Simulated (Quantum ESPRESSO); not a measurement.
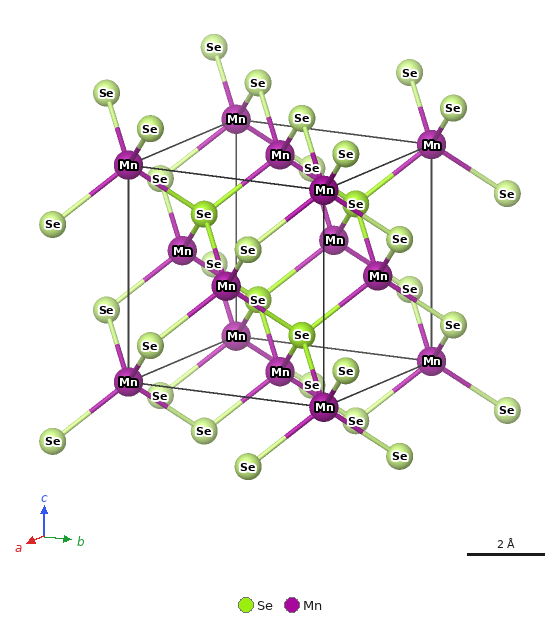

The structure as given in the input (ball-and-stick view of the cell 4 times as large as that of the calculation, set on its symmetry axes, seen at an oblique angle; neighbours outside the cell are drawn fainter). Near neighbours in the crystal (not all of them lie inside the picture): Se has 4 Mn at 2.52 Å; Mn has 4 Se at 2.52 Å.

**Band-structure run of MnSe (part 1 of 3)**

MnSe (F-43m, 2 atoms in the cell), computed with Kohn-Sham DFT of a periodic cell, PBE, PseudoDojo 0.4.1 SR PBE standard, spin-polarised (Quantum ESPRESSO 7.5).

The structure derives from an entry of the Crystallography Open Database.

Output
```
This program is part of the open-source Quantum ESPRESSO suite
     for quantum simulation of materials; please cite
         "P. Giannozzi et al., J. Phys.:Condens. Matter 21 395502 (2009);
         "P. Giannozzi et al., J. Phys.:Condens. Matter 29 465901 (2017);
         "P. Giannozzi et al., J. Chem. Phys. 152 154105 (2020);
          URL
     in publications or presentations arising from this work. More details at

     Message from routine setup:
     using ibrav=0 with symmetry is DISCOURAGED, use correct ibrav instead

     G-vector sticks info
     --------------------
     sticks:   dense  smooth     PW     G-vecs:    dense   smooth      PW
     Sum        1615    1615    463                42255    42255    6567

     Using Slab Decomposition

     bravais-lattice index     =            0
     lattice parameter (alat)  =       7.7769  a.u.
     unit-cell volume          =     332.5872 (a.u.)^3
     number of atoms/cell      =            2
     number of atomic types    =            2
     number of electrons       =        31.00
     number of Kohn-Sham states=           26
     kinetic-energy cutoff     =      96.0000  Ry
     charge density cutoff     =     384.0000  Ry
     scf convergence threshold =      4.0E-10
     mixing beta               =       0.3000
     number of iterations used =            8  plain     mixing
     Exchange-correlation= PBE
                           (   1   4   3   4   0   0   0)

     celldm(1)=   7.776906  celldm(2)=   0.000000  celldm(3)=   0.000000
     celldm(4)=   0.000000  celldm(5)=   0.000000  celldm(6)=   0.000000

     crystal axes: (cart. coord. in units of alat)
               a(1) = (   0.000000   0.707107   0.707107 )
               a(2) = (   0.707107   0.000000   0.707107 )
               a(3) = (   0.707107   0.707107   0.000000 )

     reciprocal axes: (cart. coord. in units 2 pi/alat)
               b(1) = ( -0.707107  0.707107  0.707107 )
               b(2) = (  0.707107 -0.707107  0.707107 )
               b(3) = (  0.707107  0.707107 -0.707107 )

     PseudoPot. # 1 for Se read from file:
     Se.upf
     Pseudo is Norm-conserving + core correction, Zval = 16.0
     Generated using ONCVPSP code by D. R. Hamann
     Using radial grid of 1214 points,  6 beta functions with:
                l(1) =   0
                l(2) =   0
                l(3) =   1
                l(4) =   1
                l(5) =   2
                l(6) =   2

     PseudoPot. # 2 for Mn read from file:
     Mn.upf
     Pseudo is Norm-conserving + core correction, Zval = 15.0
     Generated using ONCVPSP code by D. R. Hamann
     Using radial grid of 1464 points,  6 beta functions with:
                l(1) =   0
                l(2) =   0
                l(3) =   1
                l(4) =   1
                l(5) =   2
                l(6) =   2

     atomic species   valence    mass     pseudopotential
     Se               16.00    78.97100     Se( 1.00)
     Mn               15.00    54.93800     Mn( 1.00)

     Starting magnetic structure
     atomic species   magnetization
     Se              0.000
     Mn              0.267

     24 Sym. Ops. (no inversion) found

   Cartesian axes

     site n.     atom                  positions (alat units)
         1        Se     tau(   1) = (   1.0606602   1.0606602   1.0606602  )
         2        Mn     tau(   2) = (   0.0000000   0.0000000   0.0000000  )

     number of k points=    29  Fermi-Dirac smearing, width (Ry)=  0.0037
                       cart. coord. in units 2pi/alat
        k(    1) = (   0.0000000   0.0000000   0.0000000), wk =   0.0019531
        k(    2) = (   0.0883883   0.0883883  -0.0883883), wk =   0.0156250
        k(    3) = (   0.1767767   0.1767767  -0.1767767), wk =   0.0156250
        k(    4) = (   0.2651650   0.2651650  -0.2651650), wk =   0.0156250
        k(    5) = (  -0.3535534  -0.3535534   0.3535534), wk =   0.0078125
        k(    6) = (   0.1767767   0.0000000   0.0000000), wk =   0.0117188
        k(    7) = (   0.2651650   0.0883883  -0.0883883), wk =   0.0468750
        k(    8) = (   0.3535534   0.1767767  -0.1767767), wk =   0.0468750
        k(    9) = (  -0.2651650  -0.4419417   0.4419417), wk =   0.0468750
        k(   10) = (  -0.1767767  -0.3535534   0.3535534), wk =   0.0468750
        k(   11) = (  -0.0883883  -0.2651650   0.2651650), wk =   0.0468750
        k(   12) = (   0.0000000  -0.1767767   0.1767767), wk =   0.0234375
        k(   13) = (   0.3535534   0.0000000   0.0000000), wk =   0.0117188
        k(   14) = (   0.4419417   0.0883883  -0.0883883), wk =   0.0468750
        k(   15) = (  -0.1767767  -0.5303301   0.5303301), wk =   0.0468750
        k(   16) = (  -0.0883883  -0.4419417   0.4419417), wk =   0.0468750
        k(   17) = (   0.0000000  -0.3535534   0.3535534), wk =   0.0234375
        k(   18) = (   0.5303301  -0.0000000   0.0000000), wk =   0.0117188
        k(   19) = (  -0.0883883  -0.6187184   0.6187184), wk =   0.0468750
        k(   20) = (   0.0000000  -0.5303301   0.5303301), wk =   0.0234375
        k(   21) = (  -0.7071068   0.0000000   0.0000000), wk =   0.0058594
        k(   22) = (   0.3535534   0.1767767   0.0000000), wk =   0.0468750
        k(   23) = (  -0.2651650  -0.4419417   0.6187184), wk =   0.0937500
        k(   24) = (  -0.1767767  -0.3535534   0.5303301), wk =   0.0468750
        k(   25) = (  -0.1767767  -0.5303301   0.7071068), wk =   0.0468750
        k(   26) = (  -0.0883883  -0.4419417   0.6187184), wk =   0.0937500
        k(   27) = (   0.0000000  -0.3535534   0.5303301), wk =   0.0468750
        k(   28) = (  -0.7071068   0.1767767  -0.0000000), wk =   0.0234375
        k(   29) = (  -0.7071068   0.3535534   0.0000000), wk =   0.0117188

     Dense  grid:    42255 G-vectors     FFT dimensions: (  50,  50,  50)

     Generating pointlists ...
     new r_m :   0.2526 (alat units)  1.9645 (a.u.) for type    1
     new r_m :   0.2526 (alat units)  1.9645 (a.u.) for type    2

     Initial potential from superposition of free atoms

     starting charge      30.9994, renormalised to      31.0000
     Starting wfcs are   19 randomized atomic wfcs +    7 random wfcs

     Self-consistent Calculation

     iteration #  1     ecut=    96.00 Ry     beta= 0.30
     Davidson diagonalization with overlap
     ethr =  1.00E-02,  avg # of iterations =  5.2

     Threshold (ethr) on eigenvalues was too large:
     Diagonalizing with lowered threshold

     Davidson diagonalization with overlap
     ethr =  2.68E-04,  avg # of iterations =  3.1

     total energy              =    -460.34435820 Ry
     estimated scf accuracy    <       0.08314098 Ry

     total magnetization       =     4.70 Bohr mag/cell
     absolute magnetization    =     4.70 Bohr mag/cell

     iteration #  2     ecut=    96.00 Ry     beta= 0.30
     Davidson diagonalization with overlap
     ethr =  2.68E-04,  avg # of iterations =  1.5

     total energy              =    -460.35753484 Ry
     estimated scf accuracy    <       0.02949380 Ry

     total magnetization       =     4.83 Bohr mag/cell
     absolute magnetization    =     4.83 Bohr mag/cell

     iteration #  3     ecut=    96.00 Ry     beta= 0.30
     Davidson diagonalization with overlap
     ethr =  9.51E-05,  avg # of iterations =  2.1

     total energy              =    -460.36562313 Ry
     estimated scf accuracy    <       0.01040515 Ry

     total magnetization       =     4.84 Bohr mag/cell
     absolute magnetization    =     4.84 Bohr mag/cell

     iteration #  4     ecut=    96.00 Ry     beta= 0.30
     Davidson diagonalization with overlap
     ethr =  3.36E-05,  avg # of iterations =  3.2

     total energy              =    -460.36759706 Ry
     estimated scf accuracy    <       0.00098118 Ry

     total magnetization       =     4.88 Bohr mag/cell
     absolute magnetization    =     4.88 Bohr mag/cell

     iteration #  5     ecut=    96.00 Ry     beta= 0.30
     Davidson diagonalization with overlap
     ethr =  3.17E-06,  avg # of iterations =  4.4

     total energy              =    -460.36787490 Ry
     estimated scf accuracy    <       0.00007702 Ry

     total magnetization       =     4.91 Bohr mag/cell
     absolute magnetization    =     4.91 Bohr mag/cell

     iteration #  6     ecut=    96.00 Ry     beta= 0.30
     Davidson diagonalization with overlap
     ethr =  2.48E-07,  avg # of iterations =  2.0

     total energy              =    -460.36790022 Ry
     estimated scf accuracy    <       0.00001519 Ry

     total magnetization       =     4.92 Bohr mag/cell
     absolute magnetization    =     4.92 Bohr mag/cell

     iteration #  7     ecut=    96.00 Ry     beta= 0.30
     Davidson diagonalization with overlap
     ethr =  4.90E-08,  avg # of iterations =  2.0

     total energy              =    -460.36790528 Ry
     estimated scf accuracy    <       0.00000098 Ry

     total magnetization       =     4.92 Bohr mag/cell
     absolute magnetization    =     4.92 Bohr mag/cell

     iteration #  8     ecut=    96.00 Ry     beta= 0.30
     Davidson diagonalization with overlap
     ethr =  3.16E-09,  avg # of iterations =  2.0

     total energy              =    -460.36790545 Ry
     estimated scf accuracy    <       0.00000260 Ry

     total magnetization       =     4.92 Bohr mag/cell
     absolute magnetization    =     4.92 Bohr mag/cell

     iteration #  9     ecut=    96.00 Ry     beta= 0.30
     Davidson diagonalization with overlap
     ethr =  3.16E-09,  avg # of iterations =  2.0

     total energy              =    -460.36790589 Ry
     estimated scf accuracy    <       0.00000002 Ry

     total magnetization       =     4.92 Bohr mag/cell
     absolute magnetization    =     4.92 Bohr mag/cell

     iteration # 10     ecut=    96.00 Ry     beta= 0.30
     Davidson diagonalization with overlap
     ethr =  7.90E-11,  avg # of iterations =  2.5

     total energy              =    -460.36790589 Ry
     estimated scf accuracy    <          6.2E-09 Ry

     total magnetization       =     4.92 Bohr mag/cell
     absolute magnetization    =     4.92 Bohr mag/cell

     iteration # 11     ecut=    96.00 Ry     beta= 0.30
     Davidson diagonalization with overlap
     ethr =  2.01E-11,  avg # of iterations =  2.1

     total energy              =    -460.36790589 Ry
     estimated scf accuracy    <          4.7E-09 Ry

     total magnetization       =     4.92 Bohr mag/cell
     absolute magnetization    =     4.92 Bohr mag/cell

     iteration # 12     ecut=    96.00 Ry     beta= 0.30
     Davidson diagonalization with overlap
     ethr =  1.52E-11,  avg # of iterations =  1.4

     Magnetic moment per site  (integrated on atomic sphere of radius R)
     atom   1 (R=0.253)  charge= 13.8554  magn=  0.0899
     atom   2 (R=0.253)  charge= 13.1080  magn=  4.2373

     End of self-consistent calculation

 ------ SPIN UP ------------

          k = 0.0000 0.0000 0.0000 (  5209 PWs)   bands (ev):

   -73.3477 -42.2541 -42.2541 -42.2541 -39.2156 -39.2156 -39.2156 -39.2105
   -39.2105  -5.3711   3.8480   3.8480   3.8480   5.1857   5.1857   8.8498
     8.8498   8.8498   9.2529  14.0346  14.0346  14.0346  19.0625  19.1805
    19.1805  20.1025

          k = 0.0884 0.0884-0.0884 (  5246 PWs)   bands (ev):

   -73.3477 -42.2542 -42.2541 -42.2541 -39.2158 -39.2156 -39.2156 -39.2105
   -39.2105  -5.2904   3.7188   3.8822   3.8822   5.1798   5.1798   7.8130
     8.6841   8.6841  10.1783  13.9565  14.2728  14.2728  18.2960  18.2960
    19.0937  20.3194

          k = 0.1768 0.1768-0.1768 (  5270 PWs)   bands (ev):

   -73.3477 -42.2545 -42.2541 -42.2541 -39.2162 -39.2157 -39.2157 -39.2104
   -39.2104  -5.0849   3.4248   3.9582   3.9582   5.1863   5.1863   6.6499
     8.3118   8.3118  10.8901  14.2821  14.6033  14.6033  18.0784  18.0784
    18.3737  22.5055

          k = 0.2652 0.2652-0.2652 (  5291 PWs)   bands (ev):

   -73.3476 -42.2548 -42.2541 -42.2541 -39.2167 -39.2158 -39.2158 -39.2104
   -39.2104  -4.8615   3.1454   4.0205   4.0205   5.2335   5.2335   5.7846
     7.9538   7.9538  11.0847  14.5749  14.5749  15.1159  18.2983  19.1484
    19.1484  23.4391

          k =-0.3536-0.3536 0.3536 (  5252 PWs)   bands (ev):

   -73.3476 -42.2549 -42.2541 -42.2541 -39.2169 -39.2158 -39.2158 -39.2104
   -39.2104  -4.7627   3.0305   4.0408   4.0408   5.2693   5.2693   5.4649
     7.8034   7.8034  11.0958  14.4978  14.4978  15.4995  18.7541  20.5486
    20.5486  22.0248

          k = 0.1768 0.0000 0.0000 (  5253 PWs)   bands (ev):

   -73.3477 -42.2542 -42.2541 -42.2541 -39.2158 -39.2156 -39.2156 -39.2105
   -39.2105  -5.2636   3.6684   3.9026   3.9026   5.1435   5.2081   7.8887
     8.4136   8.4136  10.5363  13.4405  14.6187  14.6187  17.0679  19.3168
    20.2321  20.6684

          k = 0.2652 0.0884-0.0884 (  5266 PWs)   bands (ev):

   -73.3477 -42.2544 -42.2541 -42.2541 -39.2161 -39.2157 -39.2157 -39.2104
   -39.2104  -5.0994   3.4504   3.9614   3.9786   5.1200   5.2295   6.9979
     7.9963   8.1062  11.2914  13.3522  14.8054  15.1254  16.8328  19.0813
    19.8184  22.0218

          k = 0.3536 0.1768-0.1768 (  5278 PWs)   bands (ev):

   -73.3476 -42.2547 -42.2542 -42.2542 -39.2166 -39.2158 -39.2158 -39.2104
   -39.2104  -4.8798   3.2337   3.9930   4.0551   5.1620   5.2634   6.0275
     7.6600   7.6988  11.6816  13.8400  14.7977  15.1821  17.8717  19.4421
    19.7828  23.2163

          k =-0.2652-0.4419 0.4419 (  5280 PWs)   bands (ev):

   -73.3476 -42.2548 -42.2542 -42.2542 -39.2169 -39.2159 -39.2158 -39.2104
   -39.2104  -4.7360   3.1362   3.9774   4.0880   5.2388   5.2731   5.5033
     7.3402   7.5786  11.7540  13.8281  14.9583  15.8039  18.5404  20.0513
    20.6035  21.7794

          k =-0.1768-0.3536 0.3536 (  5295 PWs)   bands (ev):

   -73.3476 -42.2548 -42.2542 -42.2541 -39.2168 -39.2159 -39.2158 -39.2104
   -39.2104  -4.7689   3.1774   3.9602   4.0729   5.2116   5.2712   5.6288
     7.2153   7.8161  11.7838  13.9390  14.8289  15.5811  18.8091  19.0279
    20.5115  21.6117

          k =-0.0884-0.2652 0.2652 (  5285 PWs)   bands (ev):
```

The PBE band structure behind this (2 atoms in its input) took 2 min (wall time) on one thread of AMD EPYC 9R45 (Zen 5). The host was shared with other jobs.
